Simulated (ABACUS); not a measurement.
**NbTe$_{2}$: 7 runs along one coordinate**

System: NbTe$_{2}$ (P-3m1, 3 atoms in the cell).
Method: Kohn-Sham DFT of a periodic cell, PBE, PseudoDojo NC SR 0.4.1 PBE standard, no spin polarisation (ABACUS 3.10.1).

The 7 runs differ only in the geometry, by an even scaling of the cell at fixed fractional positions. The structure derives from a Materials Project entry.

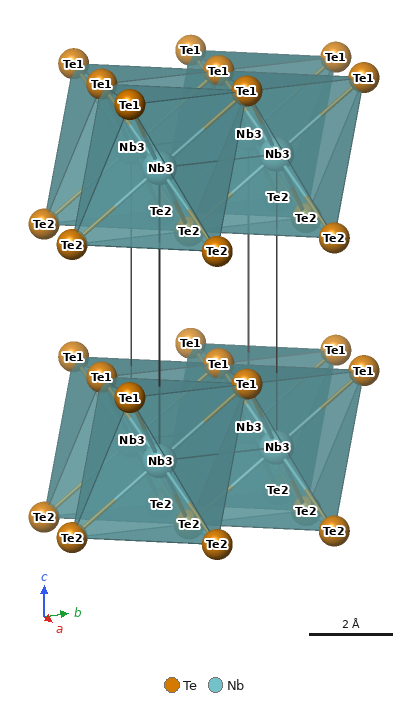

Figure 1. The structure of run 4 (polyhedral view of the cell of the calculation, seen slightly off an axis; polyhedra are completed across the faces of the cell; atoms are numbered from 1 in the order of the input).

## Input file of run 4
```
INPUT_PARAMETERS
suffix              NbTe2
calculation         scf
basis_type          lcao
pseudo_dir          ./
orbital_dir         ./
symmetry            1
dft_functional      pbe
ecutwfc             100
pseudo_rcut         10
nspin               1
nbands              28
ks_solver           genelpa
smearing_method     fd
smearing_sigma      0.00367493
scf_thr             1e-07
scf_nmax            100
mixing_type         broyden
mixing_beta         0.7
cal_force           1
cal_stress          1
out_mul             1
```

## File STRU of run 4
```
ATOMIC_SPECIES
Te 127.6000 Te.upf
Nb 92.9064 Nb.upf

NUMERICAL_ORBITAL
Te_confined-atom_8au_2s2p2d.orb
Nb_confined-atom_7au_3s2p2d1f.orb

LATTICE_CONSTANT
1.8897261246

LATTICE_VECTORS
3.7204640793 0.0000000000 0.0000000000
-1.8602320396 3.2220164065 0.0000000000
0.0000000000 0.0000000000 7.1482664684

ATOMIC_POSITIONS
Direct

Te
0.0
2
0.3333333333 0.6666666667 0.2543677700 1 1 1
0.6666666667 0.3333333333 0.7456322300 1 1 1

Nb
0.0
1
0.0000000000 0.0000000000 0.0000000000 1 1 1
```

## File KPT of run 4
```
K_POINTS
0
Gamma
8 8 4 0 0 0
```

Command:
```bash
OMP_NUM_THREADS=1 mpirun -np 4 abacus > log
```

Run 5 differs from it as follows:
```diff
-3.7204640793 0.0000000000 0.0000000000
--1.8602320396 3.2220164065 0.0000000000
-0.0000000000 0.0000000000 7.1482664684
+3.7451036323 0.0000000000 0.0000000000
+-1.8725518161 3.2433548854 0.0000000000
+0.0000000000 0.0000000000 7.1956073611
```

## Results, with one run withheld

```csv
run,volume per atom (Å³),"free energy per atom, from the lowest run given (meV)",pressure (GPa)
1,26.849,43.29,7.03
2,27.421,21.97,4.94
3,27.992,7.83,3.06
4,28.563,0.00,1.36
5,29.134,?,?
6,29.706,0.94,−1.53
7,30.277,8.69,−2.77
```

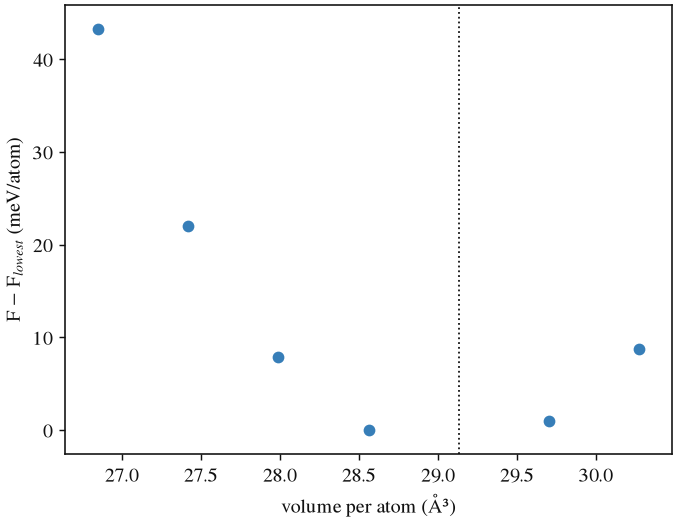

Figure 2. Free energy per atom of the runs given; the dotted line marks run 5.

Fit the runs given and predict run 5.

A cubic polynomial in V^(−2/3) (the Birch–Murnaghan form), fitted to the 6 runs given, misses them by at most 0.03 meV per atom. With x = V^(−2/3) − 0.10736 Å⁻², it reads F = 1.307 + 4340.5 x + 1.368e+06 x² + 1.7711e+06 x³ (meV per atom). At run 5 it gives −2.11 meV per atom, and the run itself gives −2.12. The slope of the fit gives a pressure −dF/dV of −0.16 GPa there, and the run prints −0.16 GPa. The fit has its minimum at 29.071 Å³ per atom, where V d²F/dV² gives 74.5 GPa. Cell shape and fractional positions are held, so this is the stiffness under even scaling; the relaxed bulk modulus wasn't computed and can be far lower in a crystal of layers, chains or molecules like this one.

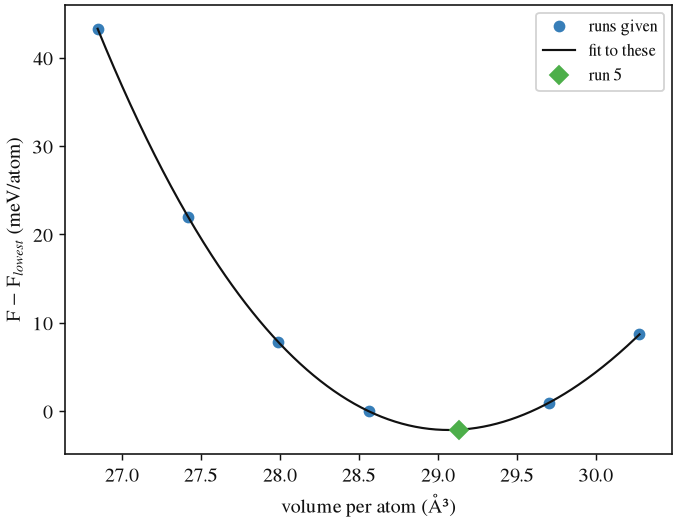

Figure 3. The fit and the withheld run.

## Some lines of the output (run 5)
```
[...]
 E_Fermi        0.7221897387         9.8258954840
 E_Fermi        0.8164940876         11.1089719752
 E_Fermi        0.7842612442         10.6704216419
 E_Fermi        0.7842986869         10.6709310755
 E_Fermi        0.7857396945         10.6905369900
 E_Fermi        0.7856027895         10.6886743019
 E_Fermi        0.7855615760         10.6881135640
 E_Fermi        0.7855648804         10.6881585220
 E_KS(sigma->0) -544.0731643692      -7402.4951643120
 E_Fermi        0.7855638615         10.6881446598
 final etot is -7402.5062019 eV
 EFERMI = 10.68814466 eV
 TOTAL-PRESSURE: -1.605879 KBAR
 !FINAL_ETOT_IS -7402.5062018609660299 eV
```

Notes: Points of doubt noted for this run: home made orbitals.

Wall times with 3 atoms in the input: PBE equation of state (6 runs), 5.1 to 6 s each; PBE single point, 5.5 s. They ran on 4 MPI ranks of Intel Xeon Platinum 8581C (Emerald Rapids). This isn't a like-for-like benchmark. The hosts were shared with other jobs.
